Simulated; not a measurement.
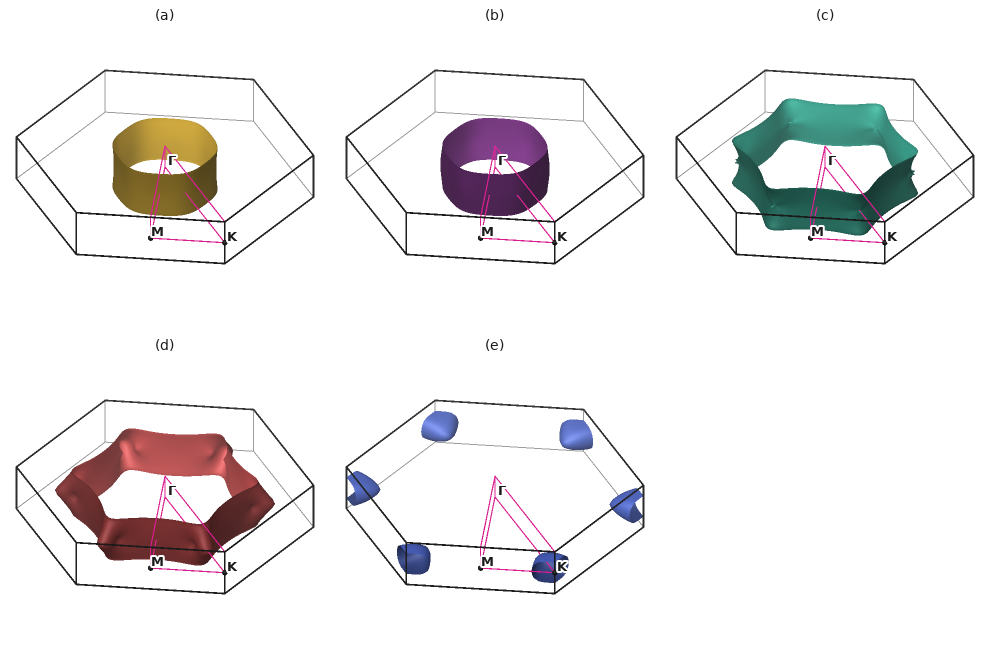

A computed Fermi surface in the first Brillouin zone. Each panel holds one band. The brighter face of a sheet looks towards empty states.

> Which Bravais lattice has this zone?

Hexagonal.

> What do the sheets look like?

Panel (a): one open hole tube parallel to Γ–A.
Panel (b): one open hole tube parallel to Γ–A.
Panel (c): one open hole tube parallel to Γ–A.
Panel (d): one open hole tube parallel to Γ–A.
Panel (e): two electron pockets centred at K (each 1.5 % of the zone).
A pocket cut by a face of the zone is counted once with the part on the opposite face.

The surface was computed for Ti₂AlC (space group P6_3/mmc, No. 194); other compounds with the same structure and electron count can look alike.

Theory: DFT PBE, scalar-relativistic, plane waves, PAW; levels and slopes on a dense k mesh at the converged density. No spin polarisation. k mesh for the levels: 42×42×8. Cell and positions as given, without relaxation. The cell comes from a database of computed structures, not from a measurement.

A magnetic state wasn't tried and may lie lower. Necks and pockets thinner than about two mesh steps aren't resolved, so separate pockets may in truth be joined.

The run behind this (8 atoms in its input) needed 63 s on 2 threads of Intel Xeon Platinum 8488C (Sapphire Rapids), with a peak memory of 1.6 GiB. Launch command: `dft run input.yaml --threads 2 --pin off --max-ram 5120MiB --backend cpu --events-out ev --progress --plain --runs-dir out`. The host was shared, so the time is rough. The program was a development build.
